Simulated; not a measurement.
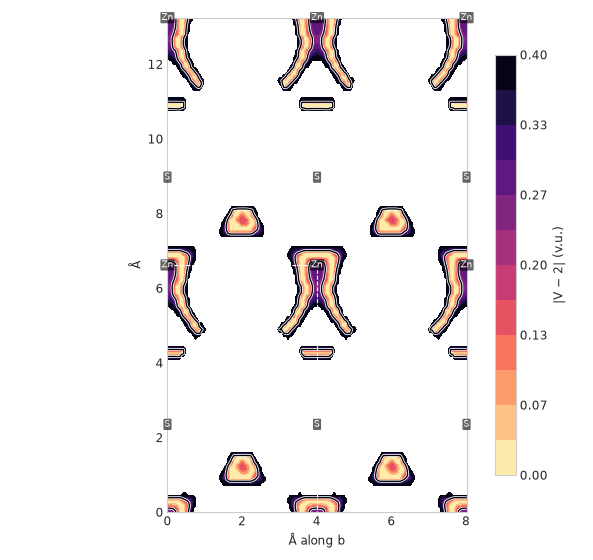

Bond-valence mismatch |V − 2| for Zn2+ in ZnCdS$_{2}$ (P3m1, No. 156) on the section x = 0.000 (parallel to b and c; the dashed line is one cell); the black line is the 0.2 v.u. contour, and values above the scale's top are cut off.

At each point the valence sum V of a Zn2+ ion is computed from the anions within 5 Å (s = exp((R0 − d)/b), R0 fitted to published crystal structures with b = 0.37 Å; R0: Zn2+–S 2.088 Å). Points too close to the other cations are excluded (2.1 Å from Cd). The other Zn2+ ions are ignored. This is an empirical screen for pathways, not an energy calculation.

The cell is taken from coordinates from a relaxation with DFT PBE, scalar-relativistic, plane waves, PAW.

Space group P3m1 (No. 156). a = 4.006 Å, b = 4.006 Å, c = 6.624 Å, α = 90.00°, β = 90.00°, γ = 120.00°
```csv
atom,site,symmetry,x,y,z
Zn,1a,3m.,0.0000,0.0000,0.9999
Cd,1b,3m.,0.3333,0.6667,0.5057
S,1b,3m.,0.3333,0.6667,0.8915
S,1a,3m.,0.0000,0.0000,0.3549
```

> In the whole crystal, how are the regions below 0.2 v.u. connected (counting the regions that come within 0.6 Å of a Zn site)?

The regions form a two-dimensional network in layers parallel to (001).

> At which mismatch do paths open?

Already below about 0.06 v.u. the regions form a two-dimensional network in layers parallel to (001). From a mismatch of about 1.05 v.u. the regions form a three-dimensional network. These are grid estimates, good to about 0.1 v.u.

> What is the valence sum at the Zn sites themselves?

1.72 v.u., against the formal 2.

Run time: the PBE cell relaxation behind this (8 atoms in its input) took 95 s of wall time on one thread of Arm Neoverse V1, with a peak memory of 0.55 GiB. Launch command: `dft run input.yaml --threads 1 --pin off --max-ram 2560MiB --backend cpu --events-out ev --progress --plain --runs-dir out`. The host was shared with other jobs. The program was a development build.
